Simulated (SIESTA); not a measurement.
**Energy of Tc along an even scaling of the cell**

System: Tc (Fm-3m, 1 atom in the cell).
Method: Kohn-Sham DFT of a periodic cell, PBE, PseudoDojo 0.4 standard, converted to PSML, no spin polarisation (SIESTA 5.4.2).

The 7 runs differ only in the geometry, by an even scaling of the cell at fixed fractional positions. The structure derives from an entry of the Crystallography Open Database.

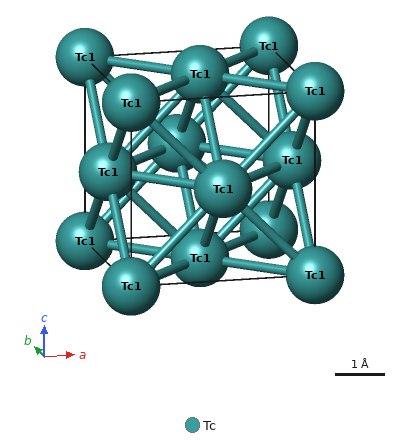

Figure 1. The structure of run 4 (ball-and-stick view of the cell 4 times as large as that of the calculation, set on its symmetry axes, seen slightly off an axis; atoms are numbered from 1 in the order of the input).

### Input of run 4
```
SystemName                      Tc
SystemLabel                     Tc
NumberOfSpecies                 1
NumberOfAtoms                   1
%block ChemicalSpeciesLabel
  1  43 Tc
%endblock ChemicalSpeciesLabel

LatticeConstant                 1.0 Ang
%block LatticeVectors
     0.0000000000     1.9500000000     1.9500000000
     1.9500000000     0.0000000000     1.9500000000
     1.9500000000     1.9500000000     0.0000000000
%endblock LatticeVectors
AtomicCoordinatesFormat         Fractional
%block AtomicCoordinatesAndAtomicSpecies
     0.0000000000     0.0000000000     0.0000000000  1  Tc
%endblock AtomicCoordinatesAndAtomicSpecies

%block kgrid.MonkhorstPack
   12   0   0  0.0
    0  12   0  0.0
    0   0  12  0.0
%endblock kgrid.MonkhorstPack
XC.Functional                   GGA
XC.Authors                      PBE
PAO.BasisSize                   DZP
PAO.EnergyShift                 0.002 Ry
Mesh.Cutoff                     800 Ry
OccupationFunction              FD
ElectronicTemperature           0.05 eV
MaxSCFIterations                120
SCF.MustConverge                false
SCF.Mixer.Method                Pulay
SCF.Mixer.Weight                0.25
SCF.Mixer.History               8
SCF.DM.Tolerance                5.0e-05
SCF.H.Tolerance                 1.0e-03 eV
WriteForces                     true
Charge.Mulliken                 end
```

Command:
```bash
siesta Tc.fdf > Tc.out 2>&1
```

Run 3 differs from it as follows:
```diff
-     0.0000000000     1.9500000000     1.9500000000
-     1.9500000000     0.0000000000     1.9500000000
-     1.9500000000     1.9500000000     0.0000000000
+     0.0000000000     1.9369123573     1.9369123573
+     1.9369123573     0.0000000000     1.9369123573
+     1.9369123573     1.9369123573     0.0000000000
```

### Results, with one run withheld

```csv
run,volume per atom (Å³),"free energy per atom, from the lowest run given (meV)",pressure (GPa)
1,13.940,34.01,16.89
2,14.237,10.15,9.01
3,14.533,?,?
4,14.830,0.00,−3.05
5,15.126,10.46,−8.45
6,15.423,30.57,−13.00
7,15.720,58.77,−17.23
```

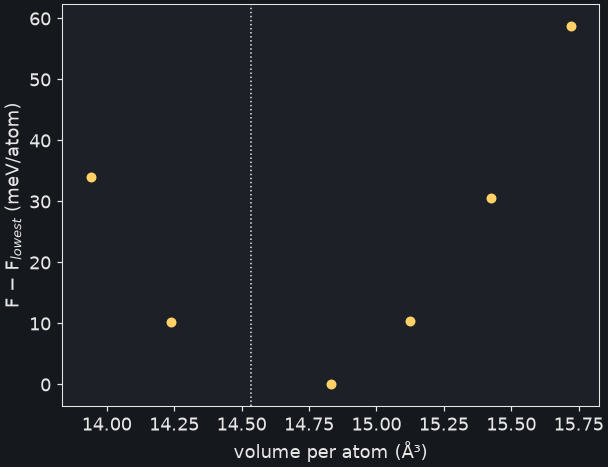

Figure 2. Free energy per atom of the runs given; the dotted line marks run 3.

What should run 3 give?

A cubic polynomial in V^(−2/3) (the Birch–Murnaghan form), fitted to the 6 runs given, misses them by at most 0.15 meV per atom. With x = V^(−2/3) − 0.16547 Å⁻², it reads F = 0.41359 − 3067.8 x + 1.068e+06 x² + 1.5578e+06 x³ (meV per atom). At run 3 it gives −0.67 meV per atom, and the run itself gives −0.57. The slope of the fit gives a pressure −dF/dV of 2.70 GPa there, and the run prints 2.64 GPa. The two needn't agree exactly: the fit is approximate, and the printed stress carries an error of its own. The fit has its minimum at 14.666 Å³ per atom, where V d²F/dV² gives 291 GPa: the bulk modulus at this level, since symmetry fixes the shape and the positions.

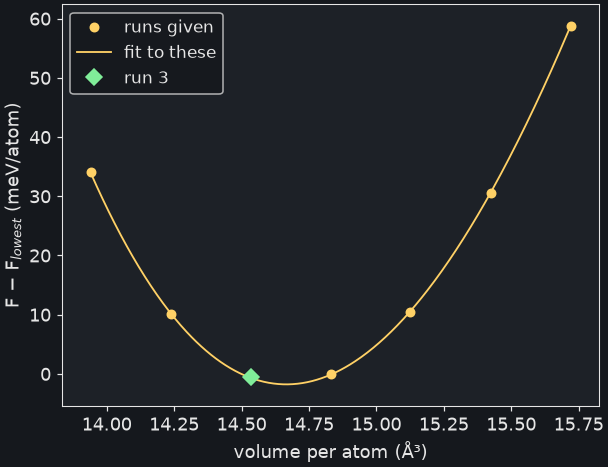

Figure 3. The fit and the withheld run.

### Some lines of the output (run 3)
```
[...]
outcell: Cell volume (Ang**3)        :     14.5332
stepf: Fermi-Dirac step function
siesta: Etot    =     -2308.117363
siesta: FreeEng =     -2308.123114
        iscf     Eharris(eV)        E_KS(eV)     FreeEng(eV)     dDmax    Ef(eV) dHmax(eV)
siesta: E_KS(eV) =            -2308.3907
siesta: E_KS - E_eggbox =     -2308.3907
siesta: Etot    =     -2308.390714
siesta: FreeEng =     -2308.400729
siesta:         Fermi =      -7.842039
siesta: Cell volume =         14.533155 Ang**3
    Orbital volume contribution        =           1.441730 eV
```

Notes: With a small basis of atomic orbitals these values can differ much from converged plane-wave results.

Time and hardware: 7 timed runs behind this (PBE single point) took 35 to 42 s of wall time each (median 40 s), on one thread of Arm Neoverse V1. Launch command of the longest: `siesta < Tc.fdf > Tc.out 2>&1`. The hosts were shared, so the times are rough.
